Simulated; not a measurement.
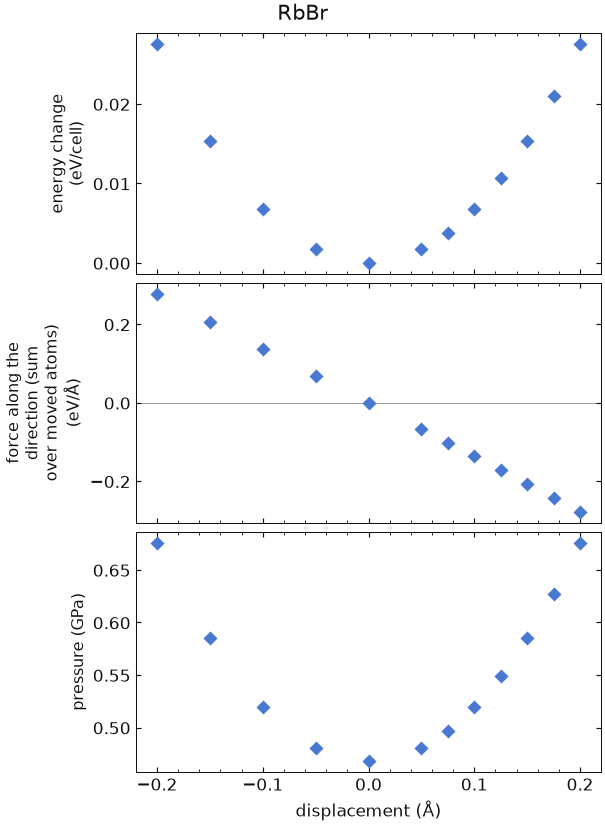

Plotted: energy change, force along the direction (sum over moved atoms) and pressure against displacement for RbBr, space group Fm-3m (No. 225).

Starting cell:
```xyz
2
Lattice="0.0000 3.4275 3.4275 3.4275 0.0000 3.4275 3.4275 3.4275 0.0000" Properties=species:S:1:pos:R:3 pbc="T T T"
Rb    0.0000    0.0000    0.0000
Br    3.4275    3.4275    3.4275
```

Computed with an electronic-structure code: all atoms of one element of a crystal moved along a line, all else fixed, by plane-wave density functional theory with PAW datasets, free energies less that of the undisturbed cell, pressure positive in compression; scalar-relativistic. Level: r2SCAN, no spin polarisation.

- wave cutoff: 500 eV
- k mesh: 6×6×6
- occupations: Gaussian
- smearing width: 0.05 eV
- k shift: (0, 0, 0) (mesh steps)
- start: as given
- moved element: Br
- direction: (0, −0.7071, −0.7071) (Cartesian unit vector)

The points at displacement −0.15, −0.05, 0.1 and 0.2 follow from computed ones by symmetry.

> Is the starting structure at a minimum along this coordinate?

Yes: the energy rises on both sides of the starting structure, which is therefore a minimum along this path.

> Read off the course of the force along the direction (sum over moved atoms).

It falls from 0.2785 eV/Å at displacement −0.200 Å to −0.2785 eV/Å at 0.200 Å, and changes sign near 0.000 Å.

> How does the pressure vary with displacement?

It goes from 0.676 GPa at displacement −0.200 Å to 0.676 GPa at 0.200 Å, not monotonically, with a low of 0.468 GPa at 0.000 Å.

Limits of the calculation: reference crystal is not relaxed.

Time and hardware: 8 of the runs behind this (r2SCAN single point; inputs of 2 atoms) needed 4.5 to 13 s of wall time each (median 11 s), on one thread (processor not recorded). Launch command: `dft run input.yaml --threads 1 --pin off --max-ram 1228MiB --backend cpu --events-out ev --progress --plain --runs-dir out`. The program was a development build.
